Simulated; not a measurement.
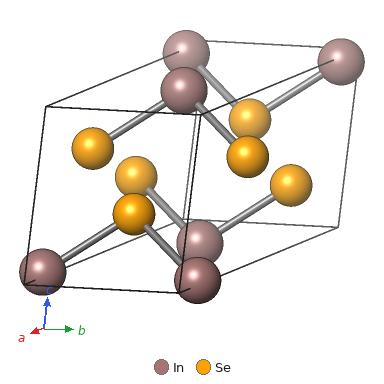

System: InSe, space group C2/m (No. 12). The picture shows the conventional cell.

Structure:
```cif
data_structure
_symmetry_space_group_name_H-M 'P 1'
_symmetry_Int_Tables_number 1
_cell_length_a 6.2241
_cell_length_b 6.2241
_cell_length_c 4.5637
_cell_angle_alpha 109.438
_cell_angle_beta 109.438
_cell_angle_gamma 38.564
_cell_volume 103.13
loop_
_atom_site_label
_atom_site_type_symbol
_atom_site_fract_x
_atom_site_fract_y
_atom_site_fract_z
_atom_site_occupancy
In1 In 0.88580 0.88580 0.02905 1
In2 In 0.11420 0.11420 0.97095 1
Se1 Se 0.65472 0.65472 0.63749 1
Se2 Se 0.34528 0.34528 0.36251 1
```

How it was computed, with an electronic-structure code: third-order Birch-Murnaghan fit to density functional energies at scaled volumes of the given relaxed cell, shape and atoms relaxed at each volume (as far as symmetry leaves them free); energies count from the fitted minimum; plane waves with PAW datasets, Γ-centred k mesh. Level: PBEsol, no spin polarisation.

- wave cutoff: 420 eV
- k mesh: 8×8×6
- occupations: Gaussian
- smearing width: 0.02 eV

What does the calculation give for the energy above the minimum and pressure against volume? The volume takes the values 24.236, 25.010, 25.783, 26.557, 27.330 Å³/atom.

A third-order Birch–Murnaghan fit gives V0 = 25.78 Å³/atom, B0 = 20.2 GPa. The energy above the minimum is 7.4 meV/atom at volume 24.236 Å³/atom and 4.6 meV/atom at 27.330 Å³/atom; the lowest computed point is at volume 25.783 Å³/atom (0.0 meV/atom), and no other minimum shows. The pressure falls from 1.72 GPa at volume 24.236 Å³/atom to −0.84 GPa at 27.330 Å³/atom, and changes sign near 25.78 Å³/atom.

```
volume (Å³/atom)  energy above the minimum (meV/atom)  pressure (GPa)
          24.236                                  7.4            1.72
          25.010                                  1.6            0.74
          25.783                                  0.0            0.00
          26.557                                  1.3           -0.51
          27.330                                  4.6           -0.84
```

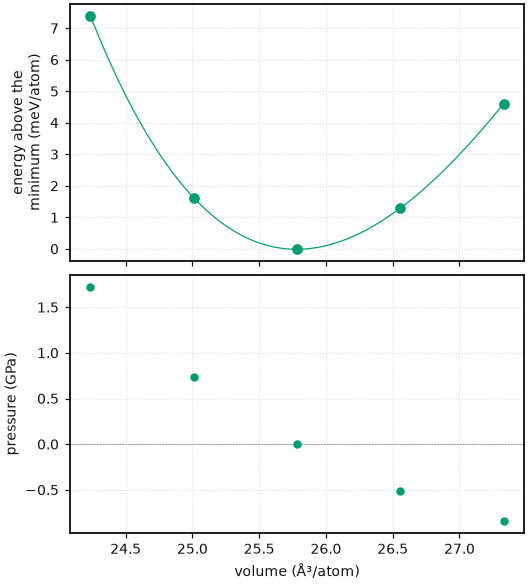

Note: a crossing between the sampled k points may be missed; coarse k mesh; pressure derivative unusual.

Wall time of the runs with 4 atoms in the input, where recorded: PBEsol cell relaxation, 2.7 min on one thread of AMD EPYC 7R43 (Zen 3); PBEsol fixed-volume relaxation (4 runs), 3.2 to 3.6 min each on one thread of Intel Xeon Platinum 8259CL (Skylake/Cascade Lake). Launch command of the longest: `dft run input.yaml --threads 1 --pin off --max-ram 2560MiB --backend cpu --events-out ev --progress --plain --runs-dir out`. The times give a sense of scale, and aren't a controlled comparison. The hosts were shared, so the times are rough. The program was a development build.
